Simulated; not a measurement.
# Run report: SnO2, geometry relaxation (part 3 of 3)

The same run, continued: SnO2 (slab, 30 atoms in the cell); DFT PBE, scalar-relativistic, plane waves, PAW, no spin polarisation; cutoff 420 eV, 6×5×1 k-mesh, Gaussian smearing of 0.05 eV. The structure derives from an entry of the Crystallography Open Database.

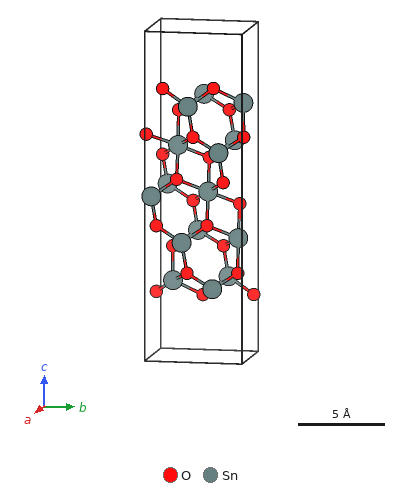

The geometry at step 4 of the log (ball-and-stick view of the cell of the calculation, with the vacuum cut short, seen slightly off an axis).

What the program printed, continued
```
  k-point 11: bands = ["-20.4567", "-20.4567", "-20.3565", "-20.3565", "-20.2266", "-20.2266", "-20.0806", "-20.0806", "-20.0584", "-20.0584", "-19.8613", "-19.8613", "-19.7865", "-19.7865", "-19.7362", "-19.7362", "-19.6857", "-19.6857", "-19.6701", "-19.6701", "-19.6360", "-19.6360", "-19.6197", "-19.6197", "-19.5672", "-19.5672", "-19.5615", "-19.5615", "-19.5576", "-19.5576", "-19.5456", "-19.5456", "-19.5418", "-19.5418", "-19.5298", "-19.5298", "-19.5114", "-19.5114", "-19.5077", "-19.5076",
      "-19.4879", "-19.4879", "-19.4826", "-19.4826", "-19.4578", "-19.4578", "-19.3468", "-19.3468", "-19.3459", "-19.3459", "-16.9816", "-16.9816", "-16.8789", "-16.8789", "-16.6638", "-16.6638", "-16.5402", "-16.5402", "-16.1592", "-16.1592", "-15.8172", "-15.8172", "-15.4873", "-15.4873", "-15.1755", "-15.1755", "-14.9715", "-14.9715", "-14.8009", "-14.8009", "-6.4348", "-6.4348", "-6.1005", "-6.1005", "-5.7009", "-5.7009", "-5.2558", "-5.2558", "-5.0522", "-5.0522",
      "-4.4722", "-4.4722", "-3.9183", "-3.9183", "-3.4491", "-3.4491", "-3.2342", "-3.2342", "-3.0963", "-3.0963", "-2.9306", "-2.9306", "-2.7928", "-2.7928", "-2.4058", "-2.4058", "-2.1261", "-2.1261", "-1.8970", "-1.8970", "-1.5552", "-1.5552", "-1.3832", "-1.3832", "-1.0260", "-1.0260", "-0.9439", "-0.9439", "-0.7878", "-0.7878", "-0.6638", "-0.6638", "-0.5335", "-0.5335", "-0.4527", "-0.4527", "-0.3622", "-0.3622", "-0.2985", "-0.2985",
      "-0.2067", "-0.2067", "0.0513", "0.0513", "0.1488", "0.1488", "0.3300", "0.3300", "0.4103", "0.4103", "4.1111", "4.1111", "4.3068", "4.3068", "4.9254", "4.9254", "5.2995", "5.2995", "5.8410", "5.8410", "7.2093", "7.2093", "7.3761", "7.3761", "8.0469", "8.0469", "8.4486", "8.4486", "8.5485", "8.5485", "8.9854", "8.9854", "9.2174", "9.2174", "9.7737", "9.7737", "10.0638", "10.0638", "10.1656", "10.1656"]
--- Relaxed structure (6 steps of the walk, 6 accepted, 0 SCFs on fresh bases) ---
  F+E_penalty+E_count = -71585.00815808 eV   max|allowed force component| = 5.227e-3 eV/Å
  atoms:
    - { symbol: O, position: [0.18397113139087928, 0.9830560360028906, 0.2722263571865997] }
    - { symbol: O, position: [0.31602886860912066, 0.4830560360028909, 0.2722263571865997] }
    - { symbol: Sn, position: [0.04156156759719672, 0.7004783974818725, 0.3051114063012758] }
    - { symbol: Sn, position: [0.4584384324028033, 0.20047839748187252, 0.3051114063012758] }
    - { symbol: O, position: [0.6890424724200173, 0.9044700066989674, 0.33068965017830715] }
    - { symbol: O, position: [0.8109575275799826, 0.40447000669896727, 0.33068965017830715] }
    - { symbol: O, position: [0.19273817084918568, 0.6706471863270904, 0.37459789809895716] }
    - { symbol: O, position: [0.30726182915081424, 0.17064718632709058, 0.37459789809895716] }
    - { symbol: Sn, position: [-0.007899838997005623, 0.3788524776824294, 0.4015377375891715] }
    - { symbol: Sn, position: [0.5078998389970057, 0.8788524776824294, 0.4015377375891715] }
    - { symbol: O, position: [0.6905846052449066, 0.5880976543606821, 0.43148374936870937] }
    - { symbol: O, position: [0.8094153947550933, 0.08809765436068204, 0.43148374936870937] }
    - { symbol: O, position: [0.18619202976475357, 0.3613548090238013, 0.4703331980171397] }
    - { symbol: O, position: [0.3138079702352464, 0.8613548090238013, 0.4703331980171397] }
    - { symbol: Sn, position: [9.30868443641766e-9, 0.06906950182193433, 0.5000000005939381] }
    - { symbol: Sn, position: [0.49999999069131557, 0.5690695018219342, 0.5000000005939381] }
    - { symbol: O, position: [0.6861920131811141, 0.2767842141070925, 0.5296667957772063] }
    - { symbol: O, position: [0.8138079868188859, 0.7767842141070924, 0.5296667957772063] }
    - { symbol: O, position: [0.1905845920494791, 0.05004140099437226, 0.5685162508607859] }
    - { symbol: O, position: [0.30941540795052086, 0.5500414009943722, 0.5685162508607859] }
    - { symbol: Sn, position: [0.007899829130291641, 0.759286560678377, 0.5984622649896065] }
    - { symbol: Sn, position: [0.4921001708697083, 0.25928656067837696, 0.5984622649896065] }
    - { symbol: O, position: [0.6927380474936881, 0.967491793541971, 0.6254021019325023] }
    - { symbol: O, position: [0.8072619525063119, 0.46749179354197107, 0.6254021019325023] }
    - { symbol: O, position: [0.18904246324725849, 0.733669035216223, 0.6693103470530963] }
    - { symbol: O, position: [0.31095753675274157, 0.2336690352162232, 0.6693103470530963] }
    - { symbol: Sn, position: [-0.04156151822475354, 0.43766057967924066, 0.6948886039676054] }
    - { symbol: Sn, position: [0.5415615182247535, 0.9376605796792404, 0.6948886039676054] }
    - { symbol: O, position: [0.6839710809113242, 0.6550828773830549, 0.727773638085099] }
    - { symbol: O, position: [0.8160289190886757, 0.15508287738305493, 0.727773638085099] }
```

Trajectory as extended XYZ (Å, eV, eV/Å), 6 frames, from step=1 to step=6
```
30
Lattice="4.8274 0.0000 0.0000 0.0000 5.8128 0.0000 0.0000 0.0000 27.4052" Properties=species:S:1:pos:R:3:forces:R:3 step=1 energy=-71583.74813
O     0.9339    5.6865    7.5000   -0.4136  -0.3844   0.0291
O     1.4798    2.7801    7.5000    0.4136  -0.3844   0.0291
Sn    0.0000    4.0091    8.3243    2.5974   0.5938   0.1331
Sn    2.4137    1.1026    8.3243   -2.5974   0.5938   0.1331
O     3.3476    5.2380    9.1487    0.3804  -0.1179  -0.6774
O     3.8935    2.3316    9.1487   -0.3804  -0.1179  -0.6774
O     0.9339    3.8827   10.1891   -0.1596  -0.0867   0.2772
O     1.4798    0.9763   10.1891    0.1596  -0.0867   0.2772
Sn    0.0000    2.2053   11.0135    0.4193   0.0055   0.2608
Sn    2.4137    5.1117   11.0135   -0.4193   0.0055   0.2608
O     3.3476    3.4342   11.8378    0.0322   0.0035  -0.1019
O     3.8935    0.5278   11.8378   -0.0322   0.0035  -0.1019
O     0.9339    2.0790   12.8783   -0.0096  -0.0133   0.0460
O     1.4798    4.9854   12.8783    0.0096  -0.0133   0.0460
Sn    0.0000    0.4015   13.7026    0.0000   0.0000   0.0000
Sn    2.4137    3.3079   13.7026    0.0000   0.0000   0.0000
O     3.3476    1.6304   14.5270   -0.0096   0.0133  -0.0461
O     3.8935    4.5369   14.5270    0.0096   0.0133  -0.0461
O     0.9339    0.2752   15.5674    0.0322  -0.0035   0.1019
O     1.4798    3.1816   15.5674   -0.0322  -0.0035   0.1019
Sn    0.0000    4.4105   16.3918   -0.4193  -0.0055  -0.2607
Sn    2.4137    1.5041   16.3918    0.4193  -0.0055  -0.2607
O     3.3476    5.6395   17.2161   -0.1596   0.0867  -0.2773
O     3.8935    2.7331   17.2161    0.1596   0.0867  -0.2773
O     0.9339    4.2842   18.2566    0.3804   0.1179   0.6773
O     1.4798    1.3778   18.2566   -0.3804   0.1179   0.6773
Sn    0.0000    2.6068   19.0809   -2.5974  -0.5938  -0.1330
Sn    2.4137    5.5132   19.0809    2.5974  -0.5938  -0.1330
O     3.3476    3.8357   19.9052   -0.4137   0.3844  -0.0290
O     3.8935    0.9293   19.9052    0.4137   0.3844  -0.0290
30
Lattice="4.8274 0.0000 0.0000 0.0000 5.8128 0.0000 0.0000 0.0000 27.4052" Properties=species:S:1:pos:R:3:forces:R:3 step=2 energy=-71584.79615
O     0.8417    5.7364    7.4337    0.2319  -0.3101   0.5917
O     1.5720    2.8300    7.4337   -0.2319  -0.3101   0.5917
Sn    0.1740    4.0414    8.3755    0.6455   0.3364  -0.6927
Sn    2.2397    1.1350    8.3755   -0.6455   0.3364  -0.6927
O     3.3728    5.2567    9.0780   -0.4410   0.1015   0.2229
O     3.8683    2.3503    9.0780    0.4410   0.1015   0.2229
O     0.9544    3.8780   10.2784   -0.2071  -0.0215  -0.3737
O     1.4593    0.9716   10.2784    0.2071  -0.0215  -0.3737
Sn   -0.0219    2.2089   11.0103   -0.3968  -0.0788   0.2046
Sn    2.4356    5.1153   11.0103    0.3968  -0.0788   0.2046
O     3.3432    3.4359   11.8354    0.1024  -0.0546  -0.0690
O     3.8980    0.5294   11.8354   -0.1024  -0.0546  -0.0690
O     0.9206    2.0868   12.8788   -0.0062   0.0081   0.0982
O     1.4931    4.9933   12.8788    0.0062   0.0081   0.0982
Sn    0.0000    0.4015   13.7026    0.0000   0.0000   0.0000
Sn    2.4137    3.3079   13.7026    0.0000   0.0000   0.0000
O     3.3344    1.6226   14.5264   -0.0062  -0.0081  -0.0982
O     3.9068    4.5290   14.5264    0.0062  -0.0081  -0.0982
O     0.9294    0.2735   15.5698    0.1024   0.0546   0.0690
O     1.4843    3.1800   15.5698   -0.1024   0.0546   0.0690
Sn    0.0219    4.4069   16.3949    0.3968   0.0788  -0.2047
Sn    2.3918    1.5005   16.3949   -0.3968   0.0788  -0.2047
O     3.3681    5.6442   17.1268   -0.2071   0.0215   0.3738
O     3.8731    2.7378   17.1268    0.2071   0.0215   0.3738
O     0.9591    4.2655   18.3272   -0.4410  -0.1015  -0.2228
O     1.4546    1.3591   18.3272    0.4410  -0.1015  -0.2228
Sn   -0.1740    2.5744   19.0297   -0.6455  -0.3364   0.6927
Sn    2.5877    5.4808   19.0297    0.6455  -0.3364   0.6927
O     3.2554    3.7858   19.9715    0.2320   0.3101  -0.5918
O     3.9858    0.8794   19.9715   -0.2320   0.3101  -0.5918
30
Lattice="4.8274 0.0000 0.0000 0.0000 5.8128 0.0000 0.0000 0.0000 27.4052" Properties=species:S:1:pos:R:3:forces:R:3 step=3 energy=-71584.97811
O     0.8656    5.7482    7.4442    0.0526  -0.1555   0.1560
O     1.5482    2.8418    7.4442   -0.0526  -0.1555   0.1560
Sn    0.1917    4.0796    8.3504    0.1464   0.1123  -0.0494
Sn    2.2221    1.1732    8.3504   -0.1464   0.1123  -0.0494
O     3.3372    5.2744    9.0613   -0.0847  -0.0331   0.0698
O     3.9039    2.3680    9.0613    0.0847  -0.0331   0.0698
O     0.9433    3.8801   10.2547    0.0072   0.0872  -0.0584
O     1.4704    0.9737   10.2547   -0.0072   0.0872  -0.0584
Sn   -0.0249    2.2023   11.0086   -0.1927   0.0003  -0.1371
Sn    2.4387    5.1087   11.0086    0.1927   0.0003  -0.1371
O     3.3467    3.4289   11.8323   -0.0029  -0.0082  -0.0164
O     3.8944    0.5224   11.8323    0.0029  -0.0082  -0.0164
O     0.9155    2.0895   12.8840   -0.0133  -0.0049   0.0156
O     1.4982    4.9959   12.8840    0.0133  -0.0049   0.0156
Sn    0.0000    0.4015   13.7026    0.0000   0.0000   0.0000
Sn    2.4137    3.3079   13.7026    0.0000   0.0000   0.0000
O     3.3292    1.6199   14.5212   -0.0133   0.0049  -0.0156
O     3.9120    4.5263   14.5212    0.0133   0.0049  -0.0156
O     0.9330    0.2805   15.5729   -0.0029   0.0082   0.0164
O     1.4807    3.1870   15.5729    0.0029   0.0082   0.0164
Sn    0.0249    4.4135   16.3966    0.1927  -0.0003   0.1370
Sn    2.3888    1.5071   16.3966   -0.1927  -0.0003   0.1370
O     3.3570    5.6422   17.1505    0.0072  -0.0872   0.0584
O     3.8841    2.7357   17.1505   -0.0072  -0.0872   0.0584
O     0.9235    4.2479   18.3439   -0.0847   0.0331  -0.0698
O     1.4902    1.3414   18.3439    0.0847   0.0331  -0.0698
Sn   -0.1917    2.5362   19.0549   -0.1464  -0.1124   0.0495
Sn    2.6054    5.4427   19.0549    0.1464  -0.1124   0.0495
O     3.2793    3.7740   19.9611    0.0526   0.1556  -0.1561
O     3.9619    0.8676   19.9611   -0.0526   0.1556  -0.1561
30
Lattice="4.8274 0.0000 0.0000 0.0000 5.8128 0.0000 0.0000 0.0000 27.4052" Properties=species:S:1:pos:R:3:forces:R:3 step=4 energy=-71584.99315
O     0.8938    5.7213    7.4385   -0.0393  -0.0838   0.1490
O     1.5199    2.8149    7.4385    0.0393  -0.0838   0.1490
Sn    0.1966    4.0758    8.3539    0.0707   0.0569   0.0285
Sn    2.2172    1.1694    8.3539   -0.0707   0.0569   0.0285
O     3.3221    5.2549    9.0656    0.0149   0.0192  -0.0861
O     3.9190    2.3485    9.0656   -0.0149   0.0192  -0.0861
O     0.9108    3.9150   10.2727    0.0571   0.0023  -0.1044
O     1.5029    1.0085   10.2727   -0.0571   0.0023  -0.1044
Sn   -0.0317    2.2037   11.0059   -0.0989   0.0114   0.0522
Sn    2.4454    5.1102   11.0059    0.0989   0.0114   0.0522
O     3.3327    3.4200   11.8254   -0.0234  -0.0073  -0.0352
O     3.9084    0.5136   11.8254    0.0234  -0.0073  -0.0352
O     0.8936    2.1067   12.8968   -0.0024  -0.0080  -0.0516
O     1.5202    5.0131   12.8968    0.0024  -0.0080  -0.0516
Sn    0.0000    0.4015   13.7026    0.0000   0.0000   0.0000
Sn    2.4137    3.3079   13.7026    0.0000   0.0000   0.0000
O     3.3073    1.6027   14.5085   -0.0024   0.0080   0.0516
O     3.9339    4.5092   14.5085    0.0024   0.0080   0.0516
O     0.9190    0.2894   15.5798   -0.0234   0.0073   0.0351
O     1.4947    3.1958   15.5798    0.0234   0.0073   0.0351
Sn    0.0317    4.4121   16.3993    0.0989  -0.0114  -0.0522
Sn    2.3820    1.5056   16.3993   -0.0989  -0.0114  -0.0522
O     3.3245    5.6073   17.1326    0.0570  -0.0023   0.1044
O     3.9166    2.7009   17.1326   -0.0570  -0.0023   0.1044
O     0.9084    4.2673   18.3397    0.0149  -0.0192   0.0861
O     1.5053    1.3609   18.3397   -0.0149  -0.0192   0.0861
Sn   -0.1966    2.5400   19.0513   -0.0708  -0.0569  -0.0285
Sn    2.6103    5.4464   19.0513    0.0708  -0.0569  -0.0285
O     3.3075    3.8009   19.9667   -0.0393   0.0838  -0.1491
O     3.9336    0.8945   19.9667    0.0393   0.0838  -0.1491
30
Lattice="4.8274 0.0000 0.0000 0.0000 5.8128 0.0000 0.0000 0.0000 27.4052" Properties=species:S:1:pos:R:3:forces:R:3 step=5 energy=-71585.00695
O     0.8884    5.7177    7.4663   -0.0206  -0.0101  -0.0337
O     1.5253    2.8113    7.4663    0.0206  -0.0101  -0.0337
Sn    0.2009    4.0734    8.3631   -0.0157   0.0139  -0.0065
Sn    2.2129    1.1670    8.3631    0.0157   0.0139  -0.0065
O     3.3232    5.2553    9.0580   -0.0043   0.0103   0.0399
O     3.9179    2.3489    9.0580    0.0043   0.0103   0.0399
O     0.9292    3.9027   10.2675   -0.0179  -0.0179  -0.0001
O     1.4845    0.9963   10.2675    0.0179  -0.0179  -0.0001
Sn   -0.0386    2.2045   11.0031   -0.0048   0.0128   0.0089
Sn    2.4523    5.1109   11.0031    0.0048   0.0128   0.0089
O     3.3311    3.4201   11.8239    0.0239  -0.0202  -0.0116
O     3.9100    0.5137   11.8239   -0.0239  -0.0202  -0.0116
O     0.8972    2.1026   12.8885    0.0033  -0.0040   0.0242
O     1.5165    5.0090   12.8885   -0.0033  -0.0040   0.0242
Sn    0.0000    0.4015   13.7026    0.0000   0.0000   0.0000
Sn    2.4137    3.3079   13.7026    0.0000   0.0000   0.0000
O     3.3109    1.6068   14.5167    0.0033   0.0040  -0.0242
O     3.9302    4.5132   14.5167   -0.0033   0.0040  -0.0242
O     0.9174    0.2893   15.5813    0.0239   0.0202   0.0116
O     1.4963    3.1957   15.5813   -0.0239   0.0202   0.0116
Sn    0.0386    4.4113   16.4022    0.0048  -0.0128  -0.0089
Sn    2.3751    1.5049   16.4022   -0.0048  -0.0128  -0.0089
O     3.3429    5.6195   17.1377   -0.0179   0.0179   0.0001
O     3.8982    2.7131   17.1377    0.0179   0.0179   0.0001
O     0.9095    4.2670   18.3473   -0.0043  -0.0103  -0.0399
O     1.5042    1.3605   18.3473    0.0043  -0.0103  -0.0399
Sn   -0.2009    2.5424   19.0421    0.0157  -0.0139   0.0065
Sn    2.6146    5.4488   19.0421   -0.0157  -0.0139   0.0065
O     3.3021    3.8046   19.9390   -0.0206   0.0101   0.0337
O     3.9390    0.8981   19.9390    0.0206   0.0101   0.0337
30
Lattice="4.8274 0.0000 0.0000 0.0000 5.8128 0.0000 0.0000 0.0000 27.4052" Properties=species:S:1:pos:R:3:forces:R:3 step=6 energy=-71585.00816
O     0.8881    5.7143    7.4604   -0.0017  -0.0023  -0.0020
O     1.5256    2.8079    7.4604    0.0017  -0.0023  -0.0020
Sn    0.2006    4.0718    8.3616   -0.0015  -0.0014   0.0010
Sn    2.2131    1.1653    8.3616    0.0015  -0.0014   0.0010
O     3.3263    5.2575    9.0626   -0.0052   0.0041   0.0035
O     3.9148    2.3511    9.0626    0.0052   0.0041   0.0035
O     0.9304    3.8984   10.2659    0.0023  -0.0022   0.0014
O     1.4833    0.9919   10.2659   -0.0023  -0.0022   0.0014
Sn   -0.0381    2.2022   11.0042    0.0015   0.0033  -0.0051
Sn    2.4518    5.1086   11.0042   -0.0015   0.0033  -0.0051
O     3.3337    3.4185   11.8249   -0.0024  -0.0012   0.0011
O     3.9074    0.5121   11.8249    0.0024  -0.0012   0.0011
O     0.8988    2.1005   12.8896   -0.0034  -0.0027   0.0008
O     1.5149    5.0069   12.8896    0.0034  -0.0027   0.0008
Sn    0.0000    0.4015   13.7026    0.0000   0.0000   0.0000
Sn    2.4137    3.3079   13.7026    0.0000   0.0000   0.0000
O     3.3125    1.6089   14.5156   -0.0034   0.0027  -0.0008
O     3.9286    4.5153   14.5156    0.0034   0.0027  -0.0008
O     0.9200    0.2909   15.5803   -0.0024   0.0012  -0.0011
O     1.4937    3.1973   15.5803    0.0024   0.0012  -0.0011
Sn    0.0381    4.4136   16.4010   -0.0015  -0.0033   0.0051
Sn    2.3756    1.5072   16.4010    0.0015  -0.0033   0.0051
O     3.3441    5.6239   17.1393    0.0023   0.0022  -0.0014
O     3.8970    2.7175   17.1393   -0.0023   0.0022  -0.0014
O     0.9126    4.2647   18.3426   -0.0052  -0.0041  -0.0035
O     1.5011    1.3583   18.3426    0.0052  -0.0041  -0.0035
Sn   -0.2006    2.5440   19.0436    0.0015   0.0014  -0.0010
Sn    2.6143    5.4505   19.0436   -0.0015   0.0014  -0.0010
O     3.3018    3.8079   19.9448   -0.0017   0.0023   0.0020
O     3.9393    0.9015   19.9448    0.0017   0.0023   0.0020
```

Key numbers

| quantity | value |
| --- | --- |
| outcome | converged |
| electrons treated | 260 |
| free energy | −71585.0082 eV |
| vacuum level above the Fermi level, top face | 6.93 eV |
| vacuum level above the Fermi level, bottom face | 6.93 eV |
| Fermi energy | 0.986 eV |
| gap on the k-point mesh | 0.61 eV |
| final volume | 769.02 Å³ |
| vacuum level above the Fermi level (upper face) | 6.93 eV |
| largest force (length of the vector) at the end | 0.008 eV/Å |
| hardware | 4 threads of AMD EPYC (Zen 3), 64 GiB of memory available, shared host |
| wall time | 8.5 min (CPU time 32 min) |
| peak memory | 3 GiB |

The program warns: the exchange-correlation potential is rough where the density is thin.
